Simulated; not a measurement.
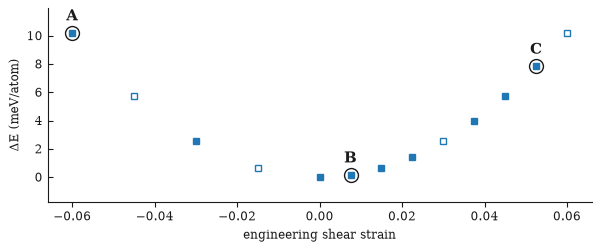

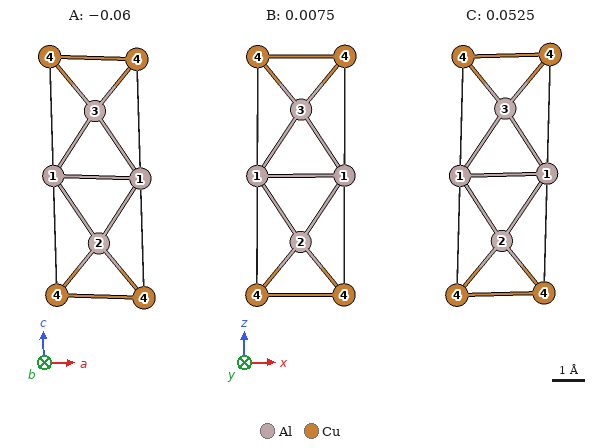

Energy scan for a crystal of Al3Cu (P4/mmm), in which the cell is strained in shear in the xz plane, with the atoms kept at their fractional coordinates. x, y and z are the Cartesian axes of the input. The lettered frames are marked on the plot. Hollow markers are points alike by symmetry, not computed again. A ball-and-stick model of the cell of the calculation, repeated 1 × 1 × 1 with one cell outlined, seen along the b axis.

Method: DFT r2SCAN, scalar-relativistic, plane waves, PAW. (plane-wave cutoff 500 eV; k-point mesh 18 × 18 × 6; occupations gaussian; smearing width 0.15 eV; no spin polarisation). Energies (free energies at the smearing named) are counted from the relaxed crystal.

Question: What does the scan show?

Answer: The lowest computed point lies at the strain 0.00 (0.0 meV/atom). At the ends of the scan the energy is 10.2 meV/atom (−0.06) and 10.2 meV/atom (0.06). The curvature at zero strain, (1/V) d²E/dε², is about 60 GPa; it is C₅₅ with clamped ions. The distortion takes the space group from P4/mmm to P2/m. At the strain −0.06 the cell of the drawing goes a 2.774 → 2.775 Å, c 7.592 → 7.595 Å, β 90.0° → 93.4°.

Time and hardware: 9 of the runs behind this (r2SCAN single point; inputs of 4 atoms) needed 21 to 49 s of wall time each (median 21 s), on 1 to 2 threads of AMD EPYC 9R45 (Zen 5) or Intel Xeon at 2.5 GHz (Skylake/Cascade Lake). The hosts were shared, so the times are rough. The program was a development build.
